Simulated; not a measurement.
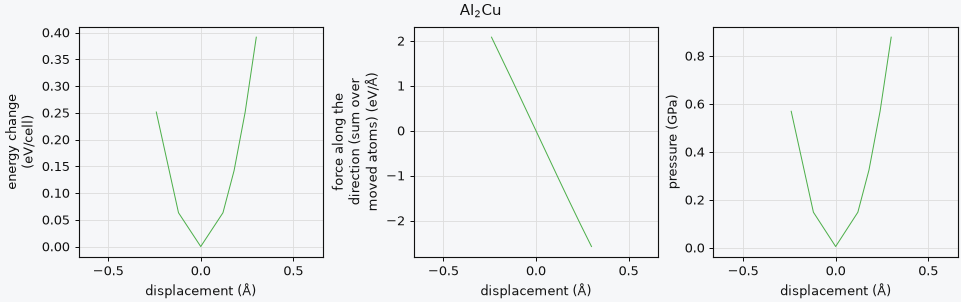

The plot gives the computed energy change, force along the direction (sum over moved atoms) and pressure against displacement for Al₂Cu, space group Fm-3m (No. 225).

Starting cell:
```yaml
crystal:
  lattice:
    - [0.00000, 0.00000, 5.72603]
    - [-4.04926, 4.04926, 0.00000]
    - [-4.04926, -4.04926, 0.00000]
  atoms:
    - { symbol: Al, position: [0.25000, 0.75000, 0.25000] }
    - { symbol: Al, position: [0.75000, 0.25000, 0.25000] }
    - { symbol: Al, position: [0.25000, 0.25000, 0.75000] }
    - { symbol: Al, position: [0.75000, 0.75000, 0.75000] }
    - { symbol: Al, position: [0.25000, 0.25000, 0.25000] }
    - { symbol: Al, position: [0.75000, 0.75000, 0.25000] }
    - { symbol: Al, position: [0.25000, 0.75000, 0.75000] }
    - { symbol: Al, position: [0.75000, 0.25000, 0.75000] }
    - { symbol: Cu, position: [0.00000, 0.50000, 0.00000] }
    - { symbol: Cu, position: [0.50000, 0.00000, 0.00000] }
    - { symbol: Cu, position: [0.00000, 0.00000, 0.50000] }
    - { symbol: Cu, position: [0.50000, 0.50000, 0.50000] }
```

How it was computed, with an electronic-structure code: one atom of a crystal moved along a line, all else fixed, by plane-wave density functional theory with PAW datasets, free energies less that of the undisturbed cell, pressure positive in compression; scalar-relativistic. Level: PBEsol, no spin polarisation.

- wave cutoff: 420 eV
- k mesh: 8×8×8
- occupations: Gaussian
- smearing width: 0.15 eV
- k shift: (0, 0, 0) (mesh steps)
- start: relaxed
- moved atom: 9
- direction: (0, 0, 1) (Cartesian unit vector)

The points at displacement −0.48, −0.24, 0.12, 0.36 and 0.6 follow from computed ones by symmetry.

The points at displacement −0.60 Å, −0.48 Å, −0.36 Å, 0.36 Å, 0.42 Å, 0.48 Å, 0.54 Å and 0.60 Å are left out of the plot. What values does the calculation give there?

| displacement (Å) | energy change (eV/cell) | force along the direction (sum over moved atoms) (eV/Å) | pressure (GPa) |
| --- | --- | --- | --- |
| −0.60 | 1.50 | 4.63 | 3.252 |
| −0.48 | 0.98 | 3.93 | 2.160 |
| −0.36 | 0.56 | 3.06 | 1.250 |
| 0.36 | 0.56 | −3.06 | 1.250 |
| 0.42 | 0.76 | −3.51 | 1.679 |
| 0.48 | 0.98 | −3.93 | 2.160 |
| 0.54 | 1.23 | −4.31 | 2.686 |
| 0.60 | 1.50 | −4.63 | 3.252 |

Time and hardware: 10 of the runs behind this (PBEsol single point; inputs of 12 atoms) took 15 to 28 s of wall time each (median 23 s), on one thread of AMD EPYC 9R45 (Zen 5). Launch command: `dft run input.yaml --threads 1 --pin off --max-ram 2560MiB --backend cpu --events-out ev --progress --plain --runs-dir out`. The hosts were shared, so the times are rough. The program was a development build.
